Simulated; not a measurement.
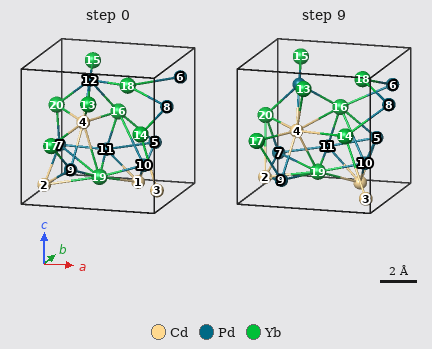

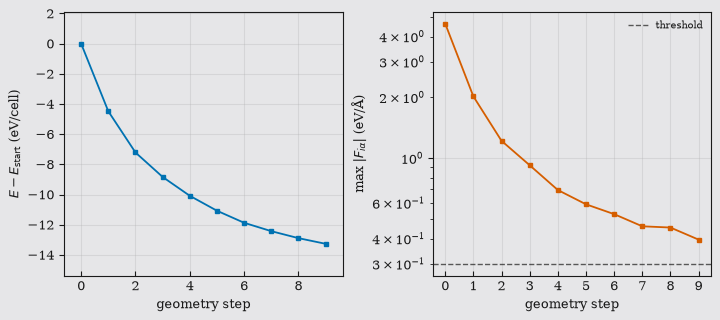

First and last geometry of a relaxation of an amorphous cell of composition Yb2CdPd2 (coarse preliminary run), with the history of the run. A ball-and-stick model of the cell of the calculation, seen from a free direction.

Computed with DFT PBE, scalar-relativistic, plane waves, PAW. Set-up: plane-wave cutoff 420 eV; k-point mesh 1 × 1 × 1; occupations gaussian; smearing width 0.1 eV; no spin polarisation; atoms relaxed in a fixed cell; force threshold 0.3 eV/Å; at most 10 steps.

What do the curves and the structures tell?

Answer. The relaxation stopped without meeting its thresholds, so the last structure isn't shown to be converged. It used up its limit of 10 steps. Over 9 geometry steps the energy falls by 13.265 eV per cell of the calculation. Largest force component: 4.6 eV/Å at the start, 0.4 eV/Å at the end. The atom that moves furthest is Yb18 (1.20 Å along [2 0 1]). Largest moves by element: Yb 1.20 Å, Pd 1.14 Å, Cd 0.73 Å. The cell stays as it was. Near-neighbour distances that change, for instance: Pd12–Yb18 2.422 → 3.833 Å, Cd4–Yb14 4.792 → 3.494 Å, Pd9–Yb13 4.095 → 2.818 Å, Cd3–Pd8 4.334 → 3.163 Å. New bonds form: Cd1–Cd3 (3.63 → 2.86 Å), Cd2–Yb18 (3.72 → 3.04 Å), Pd10–Yb20 (3.89 → 3.04 Å), Pd5–Pd10 (3.55 → 2.67 Å). Bonds break: Pd12–Yb18 (2.42 → 3.83 Å). Bond angles that change, for instance: Yb14–Pd8–Yb20 129.8° → 76.3°, Yb15–Pd6–Yb18 136.3° → 85.4°, Cd1–Pd5–Yb14 168.4° → 119.7°. Cost: 22 s on 8 threads of Intel(R) Xeon(R) 6975P-C (Granite Rapids), on a shared host, peak memory 0.81 GiB.

| step | E − E(0), meV/atom | largest force component, eV/Å |
| --- | --- | --- |
| 0 | 0.00 | 4.6323 |
| 1 | -224.11 | 2.0221 |
| 2 | -360.59 | 1.2187 |
| 3 | -441.66 | 0.9227 |
| 4 | -504.17 | 0.6958 |
| 5 | -553.63 | 0.5912 |
| 6 | -593.58 | 0.5285 |
| 7 | -621.36 | 0.4601 |
| 8 | -644.49 | 0.4537 |
| 9 | -663.24 | 0.3953 |

Limits of the set-up: the k-point mesh is coarse for a cell with partly filled bands; the periodic images lie only 7.9 Å apart, so the values are limited by the cell's size; 4f states are treated without a Hubbard U.
